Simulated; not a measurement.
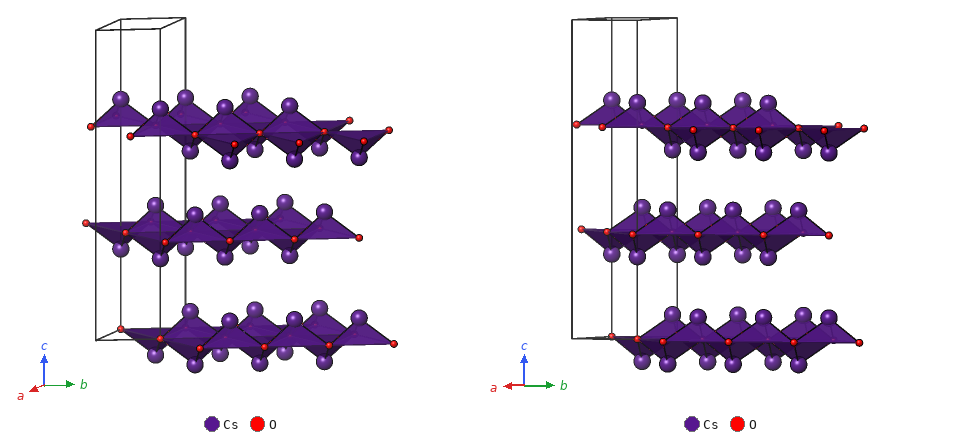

Polyhedra are drawn about Cs (bonds: Cs–O below 3.2 Å); other atoms are plain spheres. Two views of the same piece.

The compound is Cs₂O (space group R-3m, No. 166), taken as a calculation's input that goes back to an entry of the Crystallography Open Database (an earlier step may have relaxed or displaced it).

Sharing among the drawn polyhedra:

```tsv
site	polyhedron	corner-sharing neighbours	edge-sharing	face-sharing	bond (Å)
Cs	CsO3 trigonal pyramid	9	3	0	2.85
```

They form layers of corner- and edge-sharing trigonal pyramids parallel to (001).

Run time: the PBE dynamics run behind this (3 atoms in its input) took 50 s (wall time) on 4 threads of Arm Neoverse N1, with a peak memory of 0.53 GiB. The host was shared, and the program was a development build.
